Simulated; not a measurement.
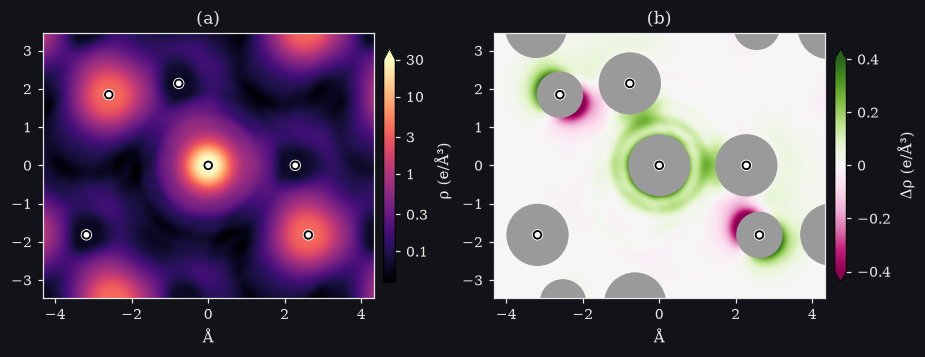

A point defect in Al3GaN4, in a 64-site supercell (relaxed): (a) valence pseudo-density and (b) its difference from the perfect crystal, on a plane through the defect site (centre) and two of its neighbours; periodic copies of the defect may show near the edges. Circles mark nuclei; grey discs cover the cores in (b).

Host space group P-43m; k mesh 2×2×2, Gaussian smearing of 0.05 eV; spin-polarised. The host cell comes from a database of computed structures, not from a measurement. Periodic copies of the defect are only 8.8 Å apart, so its states may overlap. The defect started at one place with small seeded moments; other sites and spin states weren't tried.

Theory: DFT PBE, scalar-relativistic, plane waves, PAW.

### Which defect is it: interstitial Li, Se on a nitrogen site or interstitial H?

Se on a nitrogen site: the site holds an atom whose density differs from that of its host twins. Counted by group (filled d shells left out), the cell holds 1 valence electron more than the perfect one, and no moment. The electron count is odd, yet no moment remains: both spins share partly filled bands (by smearing, or filled at some k-points only), which isn't shown to be the ground state.

Run times: 2.4 min (neutral defect) and 5 s (perfect supercell), on 8 threads of Arm Neoverse V2, with other jobs on the host.
